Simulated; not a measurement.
Given this structure:

Space group C2/m (No. 12). a = 4.571 Å, b = 4.480 Å, c = 4.491 Å, α = 90.00°, β = 118.97°, γ = 90.00°
```tsv
atom	site	symmetry	x	y	z
Si	4i	m	0.8330	0.5000	0.6660
Mo	2a	2/m	0.0000	0.0000	0.0000
```

Work out the structure from the coordinates.

Chemical formula Si₂Mo. The symmetry is that of C2/m (No. 12), on a base-centred monoclinic lattice. It has 6 atoms to the cell (4 Si, 2 Mo). The neighbours of Mo are ten Si at 2.60 to 2.67 Å. Some metal-metal contacts may not be counted. The bonds build a three-dimensional framework.

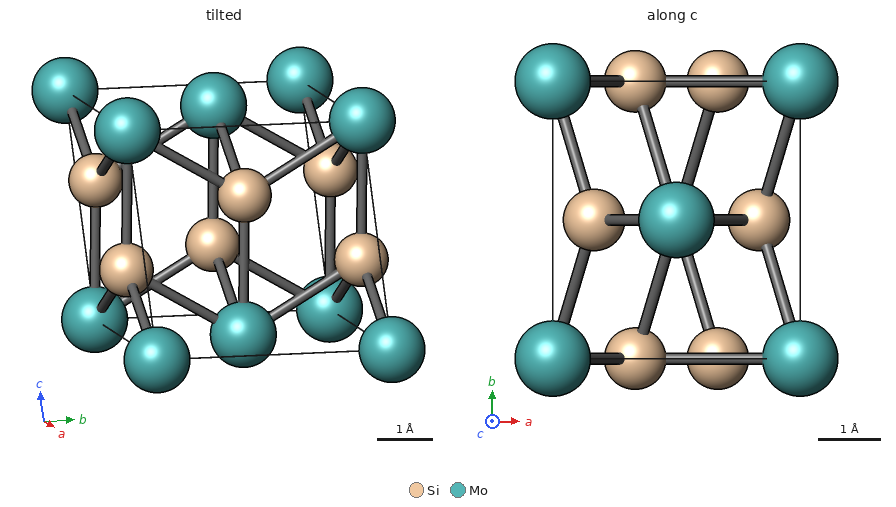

Drawn in the ball-and-stick manner and seen slightly off an axis and along the c axis. Thin lines show the conventional unit cell, with boundary atoms drawn in all their periodic places.

The cell started as a structure as deposited in the Crystallography Open Database. The cell was then strained or its atoms displaced on purpose. It was run through an electronic-structure code as a DFT input.

Timing: the run behind this (3 atoms in its input) took 48 s on one thread of Intel Xeon Platinum 8488C (Sapphire Rapids), with a peak memory of 1.2 GiB. The host was shared, and the program was a development build.
